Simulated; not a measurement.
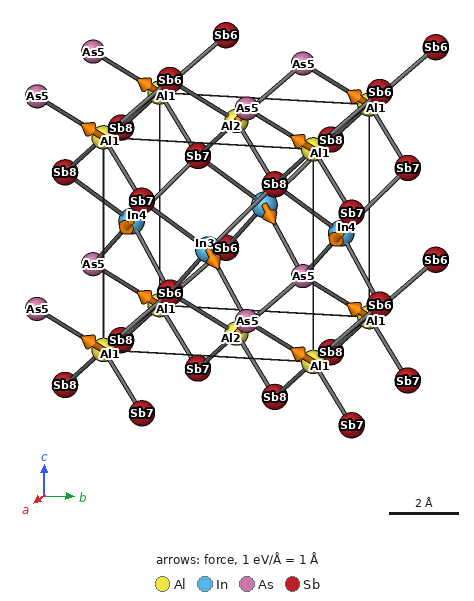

Starting geometry of a crystal of Al$_{2}$In$_{2}$Sb$_{3}$As (set up in Cmm2) with the computed forces as orange arrows. The picture is a ball-and-stick view of the cell of the calculation, seen slightly off an axis.

Case: 1 of 4 Sb sites taken by As, cell and atoms relaxed.

Method: DFT PBE, scalar-relativistic, plane waves, PAW. Settings: plane-wave cutoff 420 eV; k-point mesh 6 × 6 × 6; occupations gaussian; smearing width 0.01 eV; no spin polarisation; cell and atoms relaxed; force threshold 0.015 eV/Å; at most 60 steps.

Is this structure relaxed? If not, where do the atoms go?

Answer. It isn't relaxed: the largest force vector, on Al atoms, is 0.94 eV/Å. The atoms end up moving mostly along the starting forces (cosine between the two patterns 0.98). The largest moves relative to the cell, 0.12 Å, are those of Al1 and Al2. Al1 goes roughly along [1 −1 1]. By element the largest moves are Al 0.12 Å, In 0.08 Å, Sb 0.02 Å, As 0.01 Å. The drawn cell changes at constant volume: a = b 6.300 → 6.298 Å (0.0 %), c 6.313 → 6.316 Å (0.0 %), γ 90.0° → 89.7°. Some distances before and after: Al1–As5 2.663 → 2.551 Å, In3–As5 2.800 → 2.714 Å, Al1–Sb6 2.663 → 2.706 Å, Al1–Sb7 2.663 → 2.698 Å. Bond angles that change, for instance: Al1–Sb6–Al2 113.5° → 118.3°, Al1–Sb7–In3 109.4° → 113.2°, In3–Sb6–In4 105.4° → 108.2°. The space group stays Cmm2 (No. 35). Over 3 accepted moves (5 points after the start) the energy falls by 22.3 meV per atom. Largest force component: 0.79 eV/Å at the start, 0.014 eV/Å at the end. Pressure: 0.34 GPa at the start and 0.03 GPa at the end. The line search rejected the trial step at point 1 of the run, counted from 0. The SCF was repeated once at an unchanged geometry on a basis and grid sized afresh for the cell, which shifted the energy by less than 0.05 meV per atom at most.

The PBE cell relaxation behind this (8 atoms in its input) took 3.6 min of wall time on one thread of Intel Xeon 6975P-C (Granite Rapids), with a peak memory of 0.85 GiB. Command: `dft run input.yaml --threads 1 --pin off --max-ram 2560MiB --backend cpu --events-out ev --progress --plain --runs-dir out`. The host was shared with other jobs. The program was a development build.
